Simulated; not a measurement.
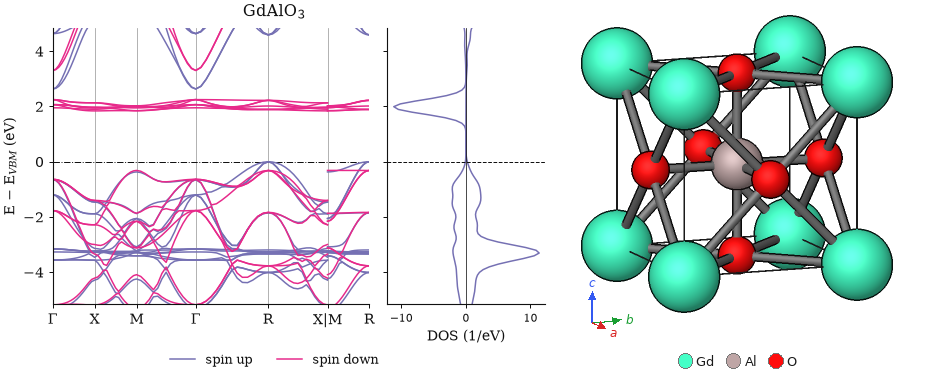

Band structure and density of states, beside the structure. Energies are counted from the top of the valence band. Spin-down states are drawn negative. The DOS curve is built from the levels of the k mesh with Gaussians 0.55 eV wide, which also blur the band edges; ripples of that width can come from the mesh.

Input of the run:

```yaml
crystal:
  lattice:
    - [3.735328, 0.0, 0.0]
    - [0.0, 3.735328, 0.0]
    - [0.0, 0.0, 3.735328]
  atoms:
    - { symbol: Gd, position: [0.0, 0.0, 0.0], spin: 7.0 }
    - { symbol: Al, position: [0.5, 0.5, 0.5] }
    - { symbol: O, position: [0.5, 0.5, 0.0] }
    - { symbol: O, position: [0.5, 0.0, 0.5] }
    - { symbol: O, position: [0.0, 0.5, 0.5] }
hamiltonian:
  xc: pbesol
  pseudopotentials: { kind: paw }
magnetization:
  spin_polarized: true
kpoints:
  mp_grid: { grid: [7, 7, 7] }
  band_path:
    path:
      - [[0.0, 0.0, 0.0], [0.0, 0.5, 0.0], [0.5, 0.5, 0.0], [0.0, 0.0, 0.0], [0.5, 0.5, 0.5], [0.0, 0.5, 0.0]]
      - [[0.5, 0.5, 0.0], [0.5, 0.5, 0.5]]
    npoints: 14
scf:
  occupations: { method: fermi_dirac, width: 0.05 }
  n_extra_bands: 12
output:
  forces: true
  stress: true
  eigenvalues: true
  fatbands: true
```

System: cubic perovskite-type GdAlO3, space group Pm-3m (No. 221), 5 atoms in the cell.

PBEsol, built-in PAW, collinear spin, ferromagnetic start, no spin-orbit coupling, 7×7×7 k mesh, 420 eV cutoff.

> What does the band structure say about the gap?

The material is gapped. The gap along this path is 1.84 eV and indirect, from the valence-band top at R to the conduction-band bottom at X; the smallest direct gap within one spin is 2.16 eV, at M. The top filled level has spin up and the bottom empty one spin down.

> Is the cell magnetic? Give the net moment.

The two spin channels differ: the cell has a net moment of 7.0 μB, with spin up in the majority.

The run ends ferromagnetic, with 7.00 μB a cell. A cell with one magnetic atom can't hold antiferromagnetic order, which such compounds often take. Spin-orbit coupling is left out, which matters for Gd. The PAW data sets were made with another functional. Semilocal functionals put the empty 4f levels of Gd too low. LDA, GGA and most meta-GGA functionals understate gaps. The cell is at −6 GPa in this functional. The cell comes from a database of computed structures, and whether it is the stable form of this composition wasn't checked.

The PBEsol band structure behind this (5 atoms in its input) took 8 s of wall time on 2 threads of Intel Xeon Platinum 8259CL (Skylake/Cascade Lake), with a peak memory of 0.46 GiB. Launch command: `dft run input.yaml --threads 2 --pin off --max-ram 5632MiB --backend cpu --events-out ev --progress --plain --runs-dir out`. The host was shared, and the program was a development build.
